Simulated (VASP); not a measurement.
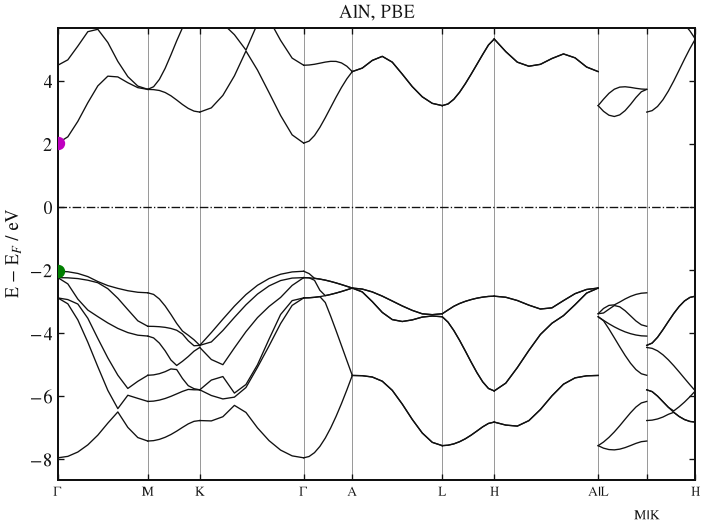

Write a caption that states what the plot shows.

Band structure of wurtzite AlN, space group P6_3mc (No. 186), 4 atoms in the cell (a = 3.128 Å, c = 5.016 Å (hexagonal axes)). Level of theory: PBE, VASP PAW PBE potentials, release 64 (Al, N), no spin polarisation, no spin-orbit coupling, 9×9×5 k mesh, 520 eV cutoff, Gaussian smearing of 0.02 eV; code VASP. Energies are counted from the Fermi level, put mid-gap where there is a gap.

The bands leave a gap. The gap along this path is 4.06 eV and direct: both edges lie at Γ. The top valence level at Γ is a single band, not degenerate (spin aside). The top valence band spans 2.4 eV and the lowest conduction band 3.3 eV. The direct gaps are 6.45 eV at M, 8.15 eV at H and 7.40 eV at K.

LDA, GGA and most meta-GGA functionals understate gaps. The cell was derived from a database entry in an earlier step, so it needn't be the measured one.

The PBE band structure behind this (4 atoms in its input) took 32 s (wall time) on one MPI rank of AMD EPYC 9R45 (Zen 5). Launch command: `mpirun -np 1 vasp_std > vasp.out`. The host was shared, so the time is rough.
